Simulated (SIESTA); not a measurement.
## Si: 7 runs along one coordinate

System: Si (I4₁/amd, 2 atoms in the cell).
Method: Kohn-Sham DFT of a periodic cell, LDA, PseudoDojo 0.4 standard, converted to PSML, no spin polarisation (SIESTA 5.4.2).

The 7 runs differ only in the geometry, by an even scaling of the cell at fixed fractional positions. The structure derives from a Materials Project entry.

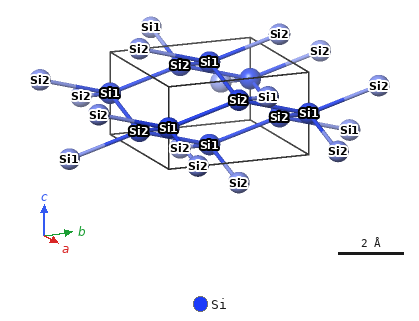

Figure 1. The structure of run 4 (ball-and-stick view of the cell 2 times as large as that of the calculation, set on its symmetry axes, seen slightly off an axis; neighbours outside the cell are drawn fainter; atoms are numbered from 1 in the order of the input). An atom can appear more than once, as a periodic image.

**Input of run 4**
```
SystemName                      Si
SystemLabel                     Si
NumberOfSpecies                 1
NumberOfAtoms                   2
%block ChemicalSpeciesLabel
  1  14 Si
%endblock ChemicalSpeciesLabel

LatticeConstant                 1.0 Ang
%block LatticeVectors
    -2.3713723045     2.3713723045     1.3292653899
     2.3713723045    -2.3713723045     1.3292653899
     2.3713723045     2.3713723045    -1.3292653899
%endblock LatticeVectors
AtomicCoordinatesFormat         Fractional
%block AtomicCoordinatesAndAtomicSpecies
     0.5000000000     0.5000000000     0.0000000000  1  Si
     0.2500000000     0.7500000000     0.5000000000  1  Si
%endblock AtomicCoordinatesAndAtomicSpecies

%block kgrid.MonkhorstPack
   11   0   0  0.0
    0  11   0  0.0
    0   0  11  0.0
%endblock kgrid.MonkhorstPack
XC.Functional                   LDA
XC.Authors                      PW92
PAO.BasisSize                   DZP
PAO.EnergyShift                 0.003 Ry
Mesh.Cutoff                     500 Ry
OccupationFunction              FD
ElectronicTemperature           0.05 eV
MaxSCFIterations                120
SCF.MustConverge                false
SCF.Mixer.Method                Pulay
SCF.Mixer.Weight                0.25
SCF.Mixer.History               8
SCF.DM.Tolerance                5.0e-05
SCF.H.Tolerance                 1.0e-03 eV
WriteForces                     true
Charge.Mulliken                 end
BandLinesScale                  ReciprocalLatticeVectors
%block BandLines
    1    0.000000   0.000000   0.000000  \Gamma
    8    0.000000   0.000000   0.500000  X
    8   -0.500000   0.500000   0.500000  M
   12    0.000000   0.000000   0.000000  \Gamma
   14    0.328553   0.328553  -0.328553  Z
    9    0.250000   0.250000   0.250000  P
    6    0.000000   0.500000   0.000000  N
    7   -0.328553   0.671447   0.328553  Z1
    7   -0.500000   0.500000   0.500000  M
    1    0.000000   0.000000   0.500000  X
   10    0.250000   0.250000   0.250000  P
%endblock BandLines
```

Command:
```bash
siesta < Si.fdf > Si.out 2>&1
```

Run 5 has the same physical settings and fractional positions; its lattice vectors (Å) are:
```
  -2.387077    2.387077    1.338069
   2.387077   -2.387077    1.338069
   2.387077    2.387077   -1.338069
```

**Results, with one run withheld**

```tsv
run	volume per atom (Å³)	free energy per atom, from the lowest run given (meV)	pressure (GPa)
1	14.053	20.11	7.77
2	14.352	8.41	4.84
3	14.651	1.89	2.22
4	14.950	0.00	−0.12
5	15.249	?	?
6	15.548	8.14	−4.06
7	15.847	17.32	−5.71
```

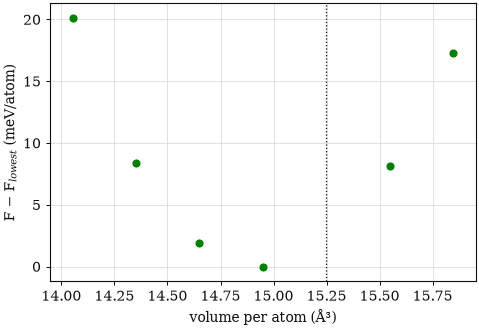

Figure 2. Free energy per atom of the runs given; the dotted line marks run 5.

Fit the runs given and predict run 5.

A cubic polynomial in V^(−2/3) (the Birch–Murnaghan form), fitted to the 6 runs given, misses them by under 0.01 meV per atom. With x = V^(−2/3) − 0.16531 Å⁻², it reads F = 0.061028 + 340.06 x + 4.2884e+05 x² + 9.5126e+05 x³ (meV per atom). At run 5 it gives 2.23 meV per atom, and the run itself gives 2.23. The slope of the fit gives a pressure −dF/dV of −2.22 GPa there, and the run prints −2.21 GPa. The fit has its minimum at 14.932 Å³ per atom, where V d²F/dV² gives 111 GPa. Cell shape and fractional positions are held, so this is the stiffness under even scaling; the relaxed bulk modulus wasn't computed.

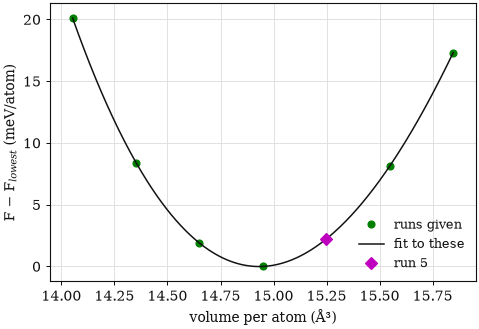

Figure 3. The fit and the withheld run.

**Some lines of the output (run 5)**
```
[...]
outcell: Cell volume (Ang**3)        :     30.4980
stepf: Fermi-Dirac step function
siesta: Etot    =      -231.310866
siesta: FreeEng =      -231.317888
        iscf     Eharris(eV)        E_KS(eV)     FreeEng(eV)     dDmax    Ef(eV) dHmax(eV)
siesta: E_KS(eV) =             -231.3140
siesta: E_KS - E_eggbox =      -231.3140
siesta: Etot    =      -231.313951
siesta: FreeEng =      -231.320878
siesta:         Fermi =      -5.780003
siesta: Cell volume =         30.497999 Ang**3
    Orbital volume contribution        =           2.275799 eV
```

Notes: Points of doubt noted for this run: mulliken charges of long orbitals. With a small basis of atomic orbitals these values can differ much from converged plane-wave results.

Wall-clock times with 2 atoms in the input: LDA single point (6 runs), 82 s to 1.7 min each; LDA band structure, 91 s. They ran on one thread of Intel Xeon Platinum 8259CL (Skylake/Cascade Lake). The times give a sense of scale, and aren't a controlled comparison. The hosts were shared, so the times are rough.
